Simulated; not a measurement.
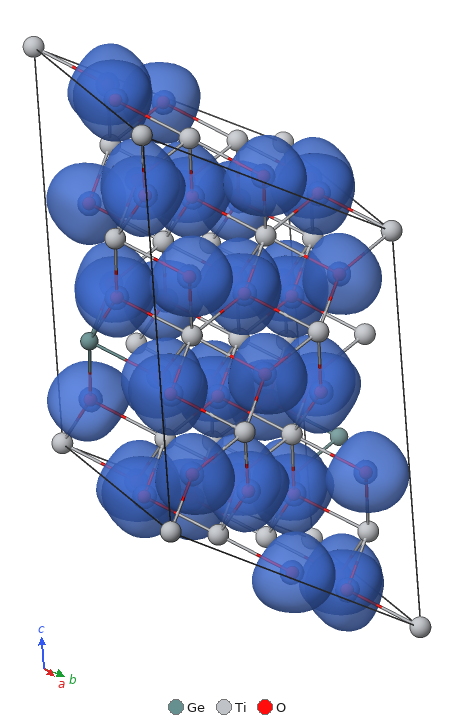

Ti$_{17}$GeO$_{36}$ (cell with a defect). Isosurface of the electron localisation function at 0.6 (blue), seen slightly off an axis. Core shells and regions of very low density are left out. Sticks mark near contacts.

Computed without spin polarisation.

These are results of DFT PBE, scalar-relativistic, plane waves, PAW, not measurements.

In a PAW calculation such maps are meaningful between the atoms, not at the nuclei.

Ti$_{17}$GeO$_{36}$ (cell with a defect), 54 atoms, a = 9.41 Å, b = 9.41 Å, c = 9.41 Å, α = 105.41°, β = 105.41°, γ = 117.93°.

Where are the electrons localised?

At this value the surface marks out 36 regions wrapped around O (the valence shell of each), counted in one cell of 54 atoms. Regions shared between cells count once.

Values along the shortest contacts:
Ge–O (1.91 Å): the ELF peaks at about 0.80 in the valence shell of O, 0.6 Å from its nucleus, and is about 0.45 at the midpoint. Ti–O (1.92 Å): the ELF peaks at about 0.80 in the valence shell of O, 0.6 Å from its nucleus, and is about 0.25 at the midpoint; no localised pair shows between them.

Does the calculation make it a metal, or give it a gap?

It is gapped, with a Kohn–Sham gap of 2.3 eV on the k-point mesh, an upper bound to the gap of this method.

Cost: the PBE relaxation behind this (54 atoms in its input) needed 2.7 min of wall time on 8 threads of Arm Neoverse N1, with a peak memory of 2.7 GiB. Launch command: `dft run input.yaml --threads 8 --pin off --max-ram 16384MiB --backend cpu --events-out ev --progress --plain --runs-dir out`. The host was shared, so the time is rough. The program was a development build.
